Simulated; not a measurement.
**MoS2: a failed or faulty run and its cure**

System: MoS2 (P2₁/m, 6 atoms in the cell, total charge +4).
Method of the first run: DFT, PBE, dispersion d3bj, plane waves, PAW, no spin polarisation.

The structure derives from an entry of the Crystallography Open Database. Some settings of this run were made unusual or wrong on purpose. Text and figures count atoms from 1; the logs count them from 0 in places.

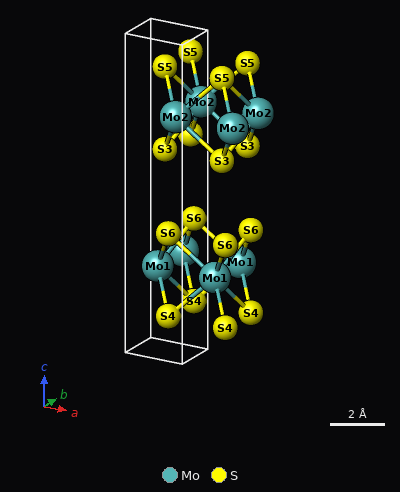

**Figure 1.** The structure as given in the input (ball-and-stick view of the cell of the calculation, repeated 2 × 2 × 1, seen slightly off an axis; atoms are numbered from 1 in the order of the input). An atom can appear more than once, as a periodic image. Near neighbours in the periodic cell (some may lie outside the picture): Mo has 6 S at 2.40 Å; S has 3 Mo at 2.40 Å.

### The input, the first run
```yaml
crystal:
  lattice:
    - [3.1493511256, 0.0, 0.0]
    - [-1.5746755628, 2.7274180802, 0.0]
    - [0.0, 0.0, 12.090753884]
  atoms:
    - { symbol: Mo, position: [0.2698281883, 0.6666666667, 0.25] }
    - { symbol: Mo, position: [0.7301718117, 0.3333333333, 0.75] }
    - { symbol: S, position: [0.3964048901, 0.6666666667, 0.6204905688] }
    - { symbol: S, position: [0.6035951099, 0.3333333333, 0.1204905688] }
    - { symbol: S, position: [0.3964048901, 0.6666666667, 0.8795094312] }
    - { symbol: S, position: [0.6035951099, 0.3333333333, 0.3795094312] }
basis:
  ecutwfc: 420
kpoints:
  mp_grid: { grid: [12, 12, 4] }
hamiltonian:
  xc: pbe
  dispersion: d3bj
scf:
  occupations: { method: gaussian, width: 0.05 }
  max_iter: 75
output:
  forces: true
  eigenvalues: true
  stress: true
total_charge: 4
```

Launched with:
```bash
dft run input.yaml --threads 2 --pin off --max-ram 5120MiB --backend cpu --events-out ev --progress --plain --runs-dir out
```

Hardware: 2 threads of Intel Xeon @ 2.50GHz (Skylake/Cascade Lake), 16 GiB of memory available, shared host.

### Output, shortened to warnings, some set-up lines, iterations and results (the first run)
```
Basis set: ecut = 420 eV, 2009 PW (Γ), exchange–correlation on 48×48×162 points (8 copies of the dense FFT grid, shifted against one another)
Symmetry: 4 space group operations
k-points: 222 of 576
Initial density: superposition of atomic densities (neutral atoms scaled as one to the charged cell's electrons: chi_scale 0, normalization atom), corrected by the library's trained network
[...]
SCF iter   1: F=—  HF=-13614.971250 eV  |F-HF|=—  |Δ(HF+E_count)|=         —  Δρ=3.71e-1  dr2=3.83e2  ethr=1.77e-3  ⟨swp⟩=7.8  Hψ=37704  notcnv=0
SCF iter   2: F=—  HF=-13575.819717 eV  |F-HF|=—  |Δ(HF+E_count)|=    3.92e1  Δρ=1.53e-1  dr2=3.81e1  ethr=1.77e-3  ⟨swp⟩=7.1  Hψ=25022  notcnv=0  defer=315
SCF iter   3: F=—  HF=-13569.880957 eV  |F-HF|=—  |Δ(HF+E_count)|=    5.94e0  Δρ=4.13e-2  dr2=6.79e0  ethr=1.77e-3  ⟨swp⟩=5.0  Hψ=17685  notcnv=0  defer=356
SCF iter   4: F=—  HF=-13568.543242 eV  |F-HF|=—  |Δ(HF+E_count)|=    1.34e0  Δρ=3.10e-2  dr2=2.12e0  ethr=1.77e-3  ⟨swp⟩=4.1  Hψ=17402  notcnv=0  defer=286
SCF iter   5: F=—  HF=-13568.250504 eV  |F-HF|=—  |Δ(HF+E_count)|=   2.93e-1  Δρ=1.45e-2  dr2=2.43e-1  ethr=1.77e-3  ⟨swp⟩=3.3  Hψ=11204  notcnv=0  defer=206
SCF iter   6: F=—  HF=-13568.248940 eV  |F-HF|=—  |Δ(HF+E_count)|=   1.56e-3  Δρ=6.22e-3  dr2=1.11e-1  ethr=5.06e-4  ⟨swp⟩=2.1  Hψ=11460  notcnv=0  defer=205
SCF iter   7: F=—  HF=-13568.255366 eV  |F-HF|=—  |Δ(HF+E_count)|=   6.43e-3  Δρ=3.02e-3  dr2=1.79e-2  ethr=2.30e-4  ⟨swp⟩=2.3  Hψ=9985  notcnv=0  defer=204
SCF iter   8: F=—  HF=-13568.255073 eV  |F-HF|=—  |Δ(HF+E_count)|=   2.93e-4  Δρ=1.10e-3  dr2=2.22e-3  ethr=3.74e-5  ⟨swp⟩=1.5  Hψ=7084  notcnv=0  defer=200
SCF iter   9: F=—  HF=-13568.255001 eV  |F-HF|=—  |Δ(HF+E_count)|=   7.24e-5  Δρ=2.88e-4  dr2=1.16e-4  ethr=4.62e-6  ⟨swp⟩=2.1  Hψ=8427  notcnv=0  defer=199
SCF iter  10: F=—  HF=-13568.254992 eV  |F-HF|=—  |Δ(HF+E_count)|=   8.79e-6  Δρ=2.18e-5  dr2=1.31e-6  ethr=2.41e-7  ⟨swp⟩=2.9  Hψ=12578  notcnv=0  defer=199
SCF iter  11: F=—  HF=-13568.254982 eV  |F-HF|=—  |Δ(HF+E_count)|=   1.00e-5  Δρ=4.21e-6  dr2=2.07e-8  ethr=2.08e-10  ⟨swp⟩=9.2  Hψ=37712  notcnv=0
SCF iter  12: F=-13568.254982 eV  HF=-13568.254982 eV  |F-HF|=4.02e-10  |Δ(HF+E_count)|=   1.28e-8  Δρ=9.46e-7  dr2=1.07e-9  ethr=4.31e-11  ⟨swp⟩=2.0  Hψ=22033  notcnv=0
SCF 1 converged in 12 iterations: F = -13568.254982 eV  dr2 = 1.07e-9
SCF converged after 12 iterations
Free energy (F): -13568.254982 eV
Harris-Foulkes:  -13568.254982 eV  (|F-HF|=4.02e-10)
Internal energy: -13568.243241 eV  (E = F + TS)
E sigma→0 (E₀):  -13568.249111 eV
Entropy (-TS):   -0.011741 eV (-1.957 meV/atom)
Fermi energy:    9.515363 eV
--- Per-component energies (eV) ---
  E_band       = -351.802039
  E_kinetic    = 1228.214148
  E_local      = -3717.452284  (includes V_loc(G=0)·N_el)
  E_nonlocal   = 385.090248
  E_hartree    = 1399.653720
  E_xc         = -709.531177
  E_vxc        = -748.151155  (∫ρ·V_xc dr)
  E_paw        = -8795.937263  (= ΣΔE_a)
  E_vpaw       = -298.811577  (= ΣTr[D̂ρ^β])
  E_aug_tail   = 0.000075  (compensation charges beyond the density's cutoff)
  E_ewald      = -3355.655367
  E_disp       = -2.625339  (pairwise vdW)
  E_smearing   = -0.011741  (= −TS)
  E_closure    = -0.000000  (closes the sum)
  E_deformation_potential = 70.337157  (in the stress; not in F)
  Σ components = -13568.254982   (vs F -13568.254982, Δ=0.00e0)
--- Forces (eV/Å), atoms counted from 1 ---
  atom   1  Mo    -0.14275304     0.03453786     0.00000000
  atom   2  Mo     0.14275304    -0.03453786    -0.00000000
  atom   3  S      0.03335854    -0.01215259    -0.98614635
  atom   4  S     -0.03335854     0.01215259    -0.98614635
  atom   5  S      0.03335854    -0.01215259     0.98614635
  atom   6  S     -0.03335854     0.01215259     0.98614635
  max |Σ_I F_I| component: 0.00e0 eV/Å
--- Stress (GPa, compression-positive) ---
       11.247397       0.331832       0.000000
        0.331832      11.434849       0.000000
        0.000000       0.000000       3.532251
  P = ⅓ Tr σ = 8.7382 GPa (87.382 kbar)
```

**What went wrong, and how is the input to be mended?**

The input was spoiled on purpose: a charge that the system can't hold (`total_charge`). So large a charge makes the cell unphysical, and its energy depends on the uniform background. The run converged all the same; its numbers are those of the faulty input and shouldn't be used. The cell is charged and computed with a neutralising background, so its energy and pressure depend on the cell and aren't those of a real crystal.

A run of the same system that converges differs from this input as follows (lines with − go, lines with + come):
```diff
-  max_iter: 75
-total_charge: 4
```

### Output, shortened to warnings, some set-up lines, iterations and results (the second run)
```
Basis set: ecut = 420 eV, 2009 PW (Γ), exchange–correlation on 48×48×162 points (8 copies of the dense FFT grid, shifted against one another)
Symmetry: 4 space group operations
k-points: 222 of 576
Initial density: superposition of atomic densities (neutral atoms: chi_scale 0, normalization atom), corrected by the library's trained network
[...]
SCF iter   1: F=—  HF=-13528.056674 eV  |F-HF|=—  |Δ(HF+E_count)|=         —  Δρ=5.68e-3  dr2=9.03e-3  ethr=1.77e-3  ⟨swp⟩=6.7  Hψ=31089  notcnv=0
SCF iter   2: F=—  HF=-13528.064588 eV  |F-HF|=—  |Δ(HF+E_count)|=   7.91e-3  Δρ=3.23e-3  dr2=2.71e-3  ethr=1.74e-5  ⟨swp⟩=2.1  Hψ=13008  notcnv=0  defer=5
SCF iter   3: F=—  HF=-13528.069175 eV  |F-HF|=—  |Δ(HF+E_count)|=   4.59e-3  Δρ=2.10e-4  dr2=5.73e-5  ethr=5.21e-6  ⟨swp⟩=2.0  Hψ=10102  notcnv=0  defer=5
SCF iter   4: F=—  HF=-13528.069191 eV  |F-HF|=—  |Δ(HF+E_count)|=   1.56e-5  Δρ=7.65e-5  dr2=6.82e-6  ethr=1.10e-7  ⟨swp⟩=2.9  Hψ=12871  notcnv=0  defer=5
SCF iter   5: F=—  HF=-13528.069194 eV  |F-HF|=—  |Δ(HF+E_count)|=   3.29e-6  Δρ=1.26e-5  dr2=1.40e-7  ethr=1.31e-8  ⟨swp⟩=2.0  Hψ=9830  notcnv=0  defer=5
SCF iter   6: F=-13528.069194 eV  HF=-13528.069194 eV  |F-HF|=3.13e-9  |Δ(HF+E_count)|=   1.17e-7  Δρ=3.47e-6  dr2=1.79e-8  ethr=1.92e-10  ⟨swp⟩=7.9  Hψ=29729  notcnv=0
SCF 1 converged in 6 iterations: F = -13528.069194 eV  dr2 = 1.79e-8
SCF converged after 6 iterations
Free energy (F): -13528.069194 eV
Harris-Foulkes:  -13528.069194 eV  (|F-HF|=3.13e-9)
Internal energy: -13528.069194 eV  (E = F + TS)
E sigma→0 (E₀):  -13528.069194 eV
Fermi energy:    11.873877 eV
--- Per-component energies (eV) ---
  E_band       = -286.635423
  E_kinetic    = 1314.589977
  E_local      = -3761.905582  (includes V_loc(G=0)·N_el)
  E_nonlocal   = 398.593571
  E_hartree    = 1440.234946
  E_xc         = -758.104889
  E_vxc        = -811.524987  (∫ρ·V_xc dr)
  E_paw        = -8803.196592  (= ΣΔE_a)
  E_vpaw       = -306.852229  (= ΣTr[D̂ρ^β])
  E_aug_tail   = 0.000080  (compensation charges beyond the density's cutoff)
  E_ewald      = -3355.655367
  E_disp       = -2.625339  (pairwise vdW)
  E_smearing   = -0.000000  (= −TS)
  E_closure    = 0.000000  (closes the sum)
  Σ components = -13528.069194   (vs F -13528.069194, Δ=0.00e0)
--- Forces (eV/Å), atoms counted from 1 ---
  atom   1  Mo     0.08475267    -0.00995855    -0.00000000
  atom   2  Mo    -0.08475267     0.00995855     0.00000000
  atom   3  S     -0.02704838     0.02083637     0.03480148
  atom   4  S      0.02704838    -0.02083637     0.03480148
  atom   5  S     -0.02704838     0.02083637    -0.03480148
  atom   6  S      0.02704838    -0.02083637    -0.03480148
  max |Σ_I F_I| component: 1.04e-17 eV/Å
--- Stress (GPa, compression-positive) ---
        0.001968      -0.119577      -0.000000
       -0.119577       0.119072      -0.000000
       -0.000000      -0.000000       0.337415
  P = ⅓ Tr σ = 0.1528 GPa (1.528 kbar)
```

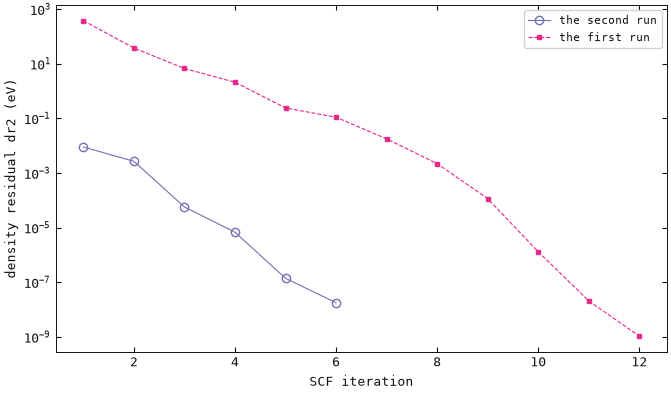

**Figure 2.** Convergence of the two runs: density residual dr2 against the SCF iteration. The second run takes 6 iterations in all, and the first run takes 12.

### The two runs side by side

| quantity | the first run | the second run |
| --- | --- | --- |
| outcome | converged | converged |
| free energy per atom (eV) | −2261.3758 | −2254.6782 |
| energy per atom, smearing taken to zero (eV) | −2261.3749 | −2254.6782 |
| gap on the mesh (eV) | 0.00 | 0.77 |
| pressure (GPa) | 8.74 | 0.15 |
| largest force (eV/Å) | 0.987 | 0.085 |
| SCF iterations | 12 | 6 |
| irreducible k-points | 222 | 222 |
| plane waves at Γ | 2009 | 2009 |
| wall time (shared host) | 25 s | 16 s |

The total energies belong to different systems, so their difference says nothing on which is more stable or more accurate. A gap of 0.77 eV opens on the mesh, where the first run has none. The pressure goes from 8.74 to 0.15 GPa. The largest force goes from 0.987 to 0.085 eV/Å. A charged cell is computed with a uniform neutralising background, so its energy and pressure depend on the cell and aren't those of a real crystal. The SCF takes 6 iterations against 12. On the same kind of shared host the second run took about 0.63 times as long.
